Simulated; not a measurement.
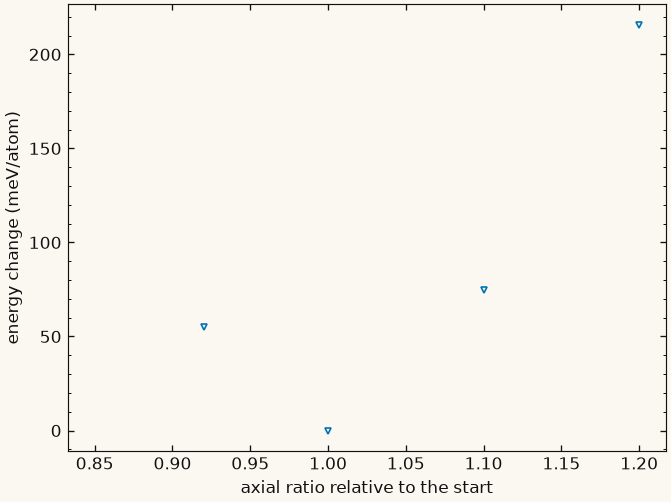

The figure shows the energy change against relative axial ratio for MoP, space group P-6m2 (No. 187).

The given structure:
```
CELL_PARAMETERS angstrom
3.22300 0.00000 0.00000
-1.61150 2.79120 0.00000
0.00000 0.00000 3.19100
ATOMIC_POSITIONS crystal
Mo 0.00000 0.00000 0.00000
P 0.33333 0.66667 0.50000
```

Method: deformation of a crystal at fixed volume, lengths along the axis scaled against those across it, fractional coordinates fixed, by plane-wave density functional theory with PAW datasets, free energies less that of the undisturbed cell; scalar-relativistic. Level: PBE, no spin polarisation.

wave cutoff 420 eV; k mesh 18×18×16; occupations Gaussian; smearing width 0.15 eV; k shift (0, 0, 0) (mesh steps); start as given; path axial; axis direction (0, 0, 1) (Cartesian unit vector).

The point at relative axial ratio 0.85 is left out of the plot. What does the calculation give there?

```json
{"axial ratio relative to the start": "0.85", "energy change (meV/atom)": "197"}
```

Limits of the calculation: reference crystal is not relaxed; the atomic fractions, and in a volume scan the shape, are frozen while scaling, which makes layered, chain and framework solids too stiff.

Cost: 5 of the runs behind this (PBE single point; inputs of 2 atoms) took 8.2 to 12 s of wall time each (median 8.4 s), on one thread (processor not recorded). The program was a development build.
